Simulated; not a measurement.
**Geometry relaxation of W (part 3 of 3)**

W (8 atoms in the cell); DFT, PBE, plane waves, PAW, no spin polarisation; cutoff 240 eV, 8×8×8 k-mesh, Fermi–Dirac smearing of 0.15 eV. The structure derives from an entry of the Crystallography Open Database. The settings are looser than a standard set-up, so the numbers are not reference values.

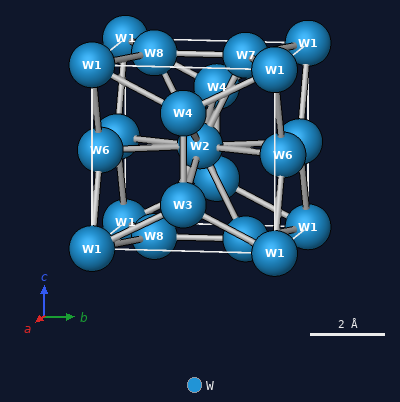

Fig. 1: The geometry at step 6 of the log (ball-and-stick view of the cell of the calculation, seen slightly off an axis; atoms are numbered from 1 in the order of the input).

## Output, continued
```
--- Band table (eV; the first three rows and the last of 35) ---
  k-point 0: bands = ["-52.8205", "-52.7822", "-52.7822", "-52.6502", "-52.6502", "-52.6502", "-52.4221", "-52.4106", "-17.6798", "-17.6798", "-17.5741", "-17.2755", "-17.2755", "-17.2755", "-16.8984", "-16.8984", "-16.8984", "-16.7240", "-16.7240", "-16.7240", "-16.6507", "-16.6507", "-16.6507", "-16.3492", "-16.3492", "-16.3492", "-16.3358", "-16.3358", "-16.3358", "-15.9755", "-15.9755", "-15.9755", "12.2983", "15.7486", "15.7486", "16.6979", "17.2236", "17.2236", "17.2236", "17.7733", "18.1551", "18.1551", "18.1551", "18.7416", "18.7416", "18.7416", "18.8395", "19.4363", "19.4363", "19.4494", "19.4494", "19.4494", "20.0265", "20.0265", "21.0448", "21.0448", "21.0448", "23.0882", "23.0882", "23.0882", "23.1037", "23.1037", "23.1037", "23.2983", "23.2983", "24.4172", "24.4172", "25.3498", "25.3498"]
  k-point 1: bands = ["-52.8175", "-52.7815", "-52.7769", "-52.6558", "-52.6502", "-52.6502", "-52.4203", "-52.4118", "-17.6868", "-17.6548", "-17.5520", "-17.2469", "-17.2469", "-17.1930", "-16.9186", "-16.9186", "-16.8812", "-16.7205", "-16.7103", "-16.7103", "-16.6581", "-16.6581", "-16.6482", "-16.3668", "-16.3423", "-16.3423", "-16.3191", "-16.3081", "-16.3081", "-16.0131", "-15.9601", "-15.9601", "12.4439", "15.6958", "15.9071", "16.4018", "17.2267", "17.2267", "17.6236", "17.7933", "18.0357", "18.0357", "18.1687", "18.4074", "18.7818", "18.7956", "18.7956", "18.9225", "19.5341", "19.5341", "19.7551", "19.8839", "20.0627", "20.0892", "21.0389", "21.0389", "21.2153", "22.3352", "23.0091", "23.0091", "23.0700", "23.3035", "23.3060", "23.3060", "24.1827", "24.2537", "24.3043", "25.4048", "25.4048"]
  k-point 2: bands = ["-52.8103", "-52.7836", "-52.7657", "-52.6713", "-52.6504", "-52.6504", "-52.4195", "-52.4136", "-17.6919", "-17.6516", "-17.4198", "-17.2279", "-17.2279", "-17.1239", "-16.9588", "-16.9588", "-16.8542", "-16.7134", "-16.6905", "-16.6905", "-16.6678", "-16.6678", "-16.6655", "-16.4519", "-16.3619", "-16.3274", "-16.3274", "-16.2956", "-16.2956", "-16.2101", "-15.9545", "-15.9545", "12.8614", "15.4962", "16.0034", "16.2273", "17.1938", "17.1938", "17.6097", "17.8581", "17.8581", "17.9531", "18.2126", "18.2760", "18.6475", "18.8280", "18.8677", "18.8677", "19.8262", "19.8262", "19.9228", "20.0089", "20.2663", "20.3095", "20.9269", "20.9269", "21.6071", "21.6287", "22.7104", "22.7104", "23.0269", "23.3982", "23.7332", "23.7332", "23.9423", "24.0319", "25.1008", "25.1269", "25.3418"]
  k-point 34: bands = ["-52.7204", "-52.7204", "-52.7204", "-52.7204", "-52.7204", "-52.7204", "-52.4208", "-52.4208", "-17.0457", "-17.0457", "-17.0457", "-17.0457", "-17.0457", "-17.0457", "-16.9900", "-16.9900", "-16.7008", "-16.7008", "-16.7008", "-16.7008", "-16.7008", "-16.7008", "-16.6771", "-16.6771", "-16.6771", "-16.6771", "-16.3753", "-16.3753", "-16.3753", "-16.3753", "-16.3753", "-16.3753", "16.4859", "16.4859", "16.4859", "16.4859", "16.4859", "16.4859", "16.9852", "16.9852", "18.2909", "18.2909", "18.2909", "18.2909", "19.1570", "19.1570", "19.1570", "19.1570", "19.1570", "19.1570", "20.1424", "20.1424", "20.1424", "20.1424", "20.1424", "20.1424", "22.8443", "22.8443", "22.8443", "22.8443", "22.8443", "22.8443", "24.4563", "24.4563", "24.4563", "24.4563", "24.4563", "24.4563", "25.2945"]
--- Relaxed structure (6 steps of the walk, 5 accepted, 4 SCFs on fresh bases) ---
  F+E_penalty+E_count = -83071.82158702 eV   max|allowed force component| = 4.424e-17 eV/Å   (the final SCF, on the basis selected at the relaxed cell)
  cell:  # Å, volume = 131.6210 Å³
    - [5.086765593300897, -1.118443691662379e-34, 0.0]
    - [-1.118443691662379e-34, 5.086765593300897, 0.0]
    - [0.0, 0.0, 5.086765593300897]
  atoms:
    - { symbol: W, position: [8.086145155541291e-36, -1.3171957583542986e-36, -1.0724003483720912e-36] }
    - { symbol: W, position: [0.49999999999999994, 0.49999999999999994, 0.49999999999999994] }
    - { symbol: W, position: [-1.2326440785886108e-35, 0.49999999999999994, 0.24999999999999997] }
    - { symbol: W, position: [2.95834578861267e-37, 0.49999999999999994, 0.7499999999999999] }
    - { symbol: W, position: [0.24999999999999997, 7.304051747740543e-35, 0.49999999999999994] }
    - { symbol: W, position: [0.7499999999999999, -4.899895032835824e-35, 0.49999999999999994] }
    - { symbol: W, position: [0.49999999999999994, 0.7499999999999999, 5.83040649172413e-36] }
    - { symbol: W, position: [0.49999999999999994, 0.24999999999999997, 7.40819091231755e-36] }
```

## Trajectory as extended XYZ (Å, eV, eV/Å), 10 frames, from step=1 to step=10
```
8
Lattice="5.0861 0.0000 0.0000 0.0000 5.0861 0.0000 0.0000 0.0000 5.0861" Properties=species:S:1:pos:R:3:forces:R:3 step=1 energy=-83071.79360 pressure_GPa=0.15
W     0.0000    0.0000    0.0000    0.0000   0.0000   0.0000
W     2.5430    2.5430    2.5430    0.0000   0.0000   0.0000
W     0.0000    2.5430    1.2715    0.0000   0.0000   0.0000
W     0.0000    2.5430    3.8145    0.0000   0.0000   0.0000
W     1.2715    0.0000    2.5430    0.0000   0.0000   0.0000
W     3.8145    0.0000    2.5430    0.0000   0.0000   0.0000
W     2.5430    3.8145    0.0000    0.0000   0.0000   0.0000
W     2.5430    1.2715    0.0000    0.0000   0.0000   0.0000
8
Lattice="5.0898 0.0000 0.0000 0.0000 5.0898 0.0000 0.0000 0.0000 5.0898" Properties=species:S:1:pos:R:3:forces:R:3 step=2 energy=-83071.69906 pressure_GPa=-1.10 accepted=F
W     0.0000    0.0000    0.0000    0.0000   0.0000   0.0000
W     2.5449    2.5449    2.5449    0.0000   0.0000   0.0000
W     0.0000    2.5449    1.2725    0.0000   0.0000   0.0000
W     0.0000    2.5449    3.8174    0.0000   0.0000   0.0000
W     1.2725    0.0000    2.5449    0.0000   0.0000   0.0000
W     3.8174    0.0000    2.5449    0.0000   0.0000   0.0000
W     2.5449    3.8174    0.0000    0.0000   0.0000   0.0000
W     2.5449    1.2725    0.0000    0.0000   0.0000   0.0000
8
Lattice="5.0865 0.0000 0.0000 0.0000 5.0865 0.0000 0.0000 0.0000 5.0865" Properties=species:S:1:pos:R:3:forces:R:3 step=3 energy=-83071.78244 pressure_GPa=-0.00
W     0.0000    0.0000    0.0000    0.0000   0.0000   0.0000
W     2.5433    2.5433    2.5433    0.0000   0.0000   0.0000
W     0.0000    2.5433    1.2716    0.0000   0.0000   0.0000
W     0.0000    2.5433    3.8149    0.0000   0.0000   0.0000
W     1.2716    0.0000    2.5433    0.0000   0.0000   0.0000
W     3.8149    0.0000    2.5433    0.0000   0.0000   0.0000
W     2.5433    3.8149    0.0000    0.0000   0.0000   0.0000
W     2.5433    1.2716    0.0000    0.0000   0.0000   0.0000
8
Lattice="5.0865 0.0000 0.0000 0.0000 5.0865 0.0000 0.0000 0.0000 5.0865" Properties=species:S:1:pos:R:3:forces:R:3 step=4 energy=-83071.82800 pressure_GPa=0.05
W     0.0000    0.0000    0.0000    0.0000   0.0000   0.0000
W     2.5433    2.5433    2.5433    0.0000   0.0000   0.0000
W     0.0000    2.5433    1.2716    0.0000   0.0000   0.0000
W     0.0000    2.5433    3.8149    0.0000   0.0000   0.0000
W     1.2716    0.0000    2.5433    0.0000   0.0000   0.0000
W     3.8149    0.0000    2.5433    0.0000   0.0000   0.0000
W     2.5433    3.8149    0.0000    0.0000   0.0000   0.0000
W     2.5433    1.2716    0.0000    0.0000   0.0000   0.0000
8
Lattice="5.0866 0.0000 0.0000 0.0000 5.0866 0.0000 0.0000 0.0000 5.0866" Properties=species:S:1:pos:R:3:forces:R:3 step=5 energy=-83071.82455 pressure_GPa=0.01
W     0.0000    0.0000    0.0000    0.0000   0.0000   0.0000
W     2.5433    2.5433    2.5433    0.0000   0.0000   0.0000
W     0.0000    2.5433    1.2717    0.0000   0.0000   0.0000
W     0.0000    2.5433    3.8150    0.0000   0.0000   0.0000
W     1.2717    0.0000    2.5433    0.0000   0.0000   0.0000
W     3.8150    0.0000    2.5433    0.0000   0.0000   0.0000
W     2.5433    3.8150    0.0000    0.0000   0.0000   0.0000
W     2.5433    1.2717    0.0000    0.0000   0.0000   0.0000
8
Lattice="5.0866 0.0000 0.0000 0.0000 5.0866 0.0000 0.0000 0.0000 5.0866" Properties=species:S:1:pos:R:3:forces:R:3 step=6 energy=-83071.82455 pressure_GPa=0.02
W     0.0000    0.0000    0.0000    0.0000   0.0000   0.0000
W     2.5433    2.5433    2.5433    0.0000   0.0000   0.0000
W     0.0000    2.5433    1.2717    0.0000   0.0000   0.0000
W     0.0000    2.5433    3.8150    0.0000   0.0000   0.0000
W     1.2717    0.0000    2.5433    0.0000   0.0000   0.0000
W     3.8150    0.0000    2.5433    0.0000   0.0000   0.0000
W     2.5433    3.8150    0.0000    0.0000   0.0000   0.0000
W     2.5433    1.2717    0.0000    0.0000   0.0000   0.0000
8
Lattice="5.0867 0.0000 0.0000 0.0000 5.0867 0.0000 0.0000 0.0000 5.0867" Properties=species:S:1:pos:R:3:forces:R:3 step=7 energy=-83071.82276 pressure_GPa=0.01
W     0.0000    0.0000    0.0000    0.0000   0.0000   0.0000
W     2.5434    2.5434    2.5434    0.0000   0.0000   0.0000
W     0.0000    2.5434    1.2717    0.0000   0.0000   0.0000
W     0.0000    2.5434    3.8150    0.0000   0.0000   0.0000
W     1.2717    0.0000    2.5434    0.0000   0.0000   0.0000
W     3.8150    0.0000    2.5434    0.0000   0.0000   0.0000
W     2.5434    3.8150    0.0000    0.0000   0.0000   0.0000
W     2.5434    1.2717    0.0000    0.0000   0.0000   0.0000
8
Lattice="5.0867 0.0000 0.0000 0.0000 5.0867 0.0000 0.0000 0.0000 5.0867" Properties=species:S:1:pos:R:3:forces:R:3 step=8 energy=-83071.82276 pressure_GPa=0.01
W     0.0000    0.0000    0.0000    0.0000   0.0000   0.0000
W     2.5434    2.5434    2.5434    0.0000   0.0000   0.0000
W     0.0000    2.5434    1.2717    0.0000   0.0000   0.0000
W     0.0000    2.5434    3.8150    0.0000   0.0000   0.0000
W     1.2717    0.0000    2.5434    0.0000   0.0000   0.0000
W     3.8150    0.0000    2.5434    0.0000   0.0000   0.0000
W     2.5434    3.8150    0.0000    0.0000   0.0000   0.0000
W     2.5434    1.2717    0.0000    0.0000   0.0000   0.0000
8
Lattice="5.0868 0.0000 0.0000 0.0000 5.0868 0.0000 0.0000 0.0000 5.0868" Properties=species:S:1:pos:R:3:forces:R:3 step=9 energy=-83071.82159 pressure_GPa=0.00
W     0.0000    0.0000    0.0000    0.0000   0.0000   0.0000
W     2.5434    2.5434    2.5434    0.0000   0.0000   0.0000
W     0.0000    2.5434    1.2717    0.0000   0.0000   0.0000
W     0.0000    2.5434    3.8151    0.0000   0.0000   0.0000
W     1.2717    0.0000    2.5434    0.0000   0.0000   0.0000
W     3.8151    0.0000    2.5434    0.0000   0.0000   0.0000
W     2.5434    3.8151    0.0000    0.0000   0.0000   0.0000
W     2.5434    1.2717    0.0000    0.0000   0.0000   0.0000
8
Lattice="5.0868 0.0000 0.0000 0.0000 5.0868 0.0000 0.0000 0.0000 5.0868" Properties=species:S:1:pos:R:3:forces:R:3 step=10 energy=-83071.82159 pressure_GPa=0.00
W     0.0000    0.0000    0.0000    0.0000   0.0000   0.0000
W     2.5434    2.5434    2.5434    0.0000   0.0000   0.0000
W     0.0000    2.5434    1.2717    0.0000   0.0000   0.0000
W     0.0000    2.5434    3.8151    0.0000   0.0000   0.0000
W     1.2717    0.0000    2.5434    0.0000   0.0000   0.0000
W     3.8151    0.0000    2.5434    0.0000   0.0000   0.0000
W     2.5434    3.8151    0.0000    0.0000   0.0000   0.0000
W     2.5434    1.2717    0.0000    0.0000   0.0000   0.0000
```

This output came from the following input.

## The input
```yaml
crystal:
  lattice:
    - [5.0860611861, 0.0, 0.0]
    - [0.0, 5.0860611861, 0.0]
    - [0.0, 0.0, 5.0860611861]
  atoms:
    - { symbol: W, position: [0.0, 0.0, 0.0] }
    - { symbol: W, position: [0.5, 0.5, 0.5] }
    - { symbol: W, position: [0.0, 0.5, 0.25] }
    - { symbol: W, position: [0.0, 0.5, 0.75] }
    - { symbol: W, position: [0.25, 0.0, 0.5] }
    - { symbol: W, position: [0.75, 0.0, 0.5] }
    - { symbol: W, position: [0.5, 0.75, 0.0] }
    - { symbol: W, position: [0.5, 0.25, 0.0] }
basis:
  ecutwfc: 240.0
kpoints:
  mp_grid: { grid: [8, 8, 8] }
hamiltonian:
  xc: pbe
scf:
  occupations: { method: fermi_dirac, width: 0.15 }
output:
  forces: true
  stress: true
  eigenvalues: true
  write_density: true
  write_potential: true
  elf: true
  volumetric_format: npy
relax:
  adjacent_minimum: "off"
  f_tol: 0.001
  max_steps: 60
  cell: { stress_tol: 0.01 }
```

Run as:
```bash
dft run input.yaml --threads 1 --pin off --max-ram 2560MiB --backend cpu --events-out ev --progress --plain --runs-dir out
```

## Key numbers

- outcome: converged
- space group (tolerance 0.01 Å): Pm-3n (223)
- electrons treated: 112
- free energy: −83071.8216 eV
- Fermi energy: 21.491 eV
- gap on the k-point mesh: none (metallic)
- pressure: 0.00 GPa
- final volume: 131.62 Å³
- largest force (length of the vector) at the end: under 0.001 eV/Å
- final cell: a = 5.087 Å, b = 5.087 Å, c = 5.087 Å, α = 90.00°, β = 90.00°, γ = 90.00°
- hardware: 1 thread of Arm Neoverse V1, 24 GiB of memory available, shared host
- wall time: 96 s
- peak memory: 0.39 GiB

## Remarks

Settings noted for this run: cell and atoms relaxed tightly for response. These settings are looser than, or depart from, a standard set-up, so the numbers are not reference values for this system. Results are sensitive to the k-point mesh. Warnings of the run: the cutoff is below the recommended one. Spin–orbit coupling is left out, which matters for W.
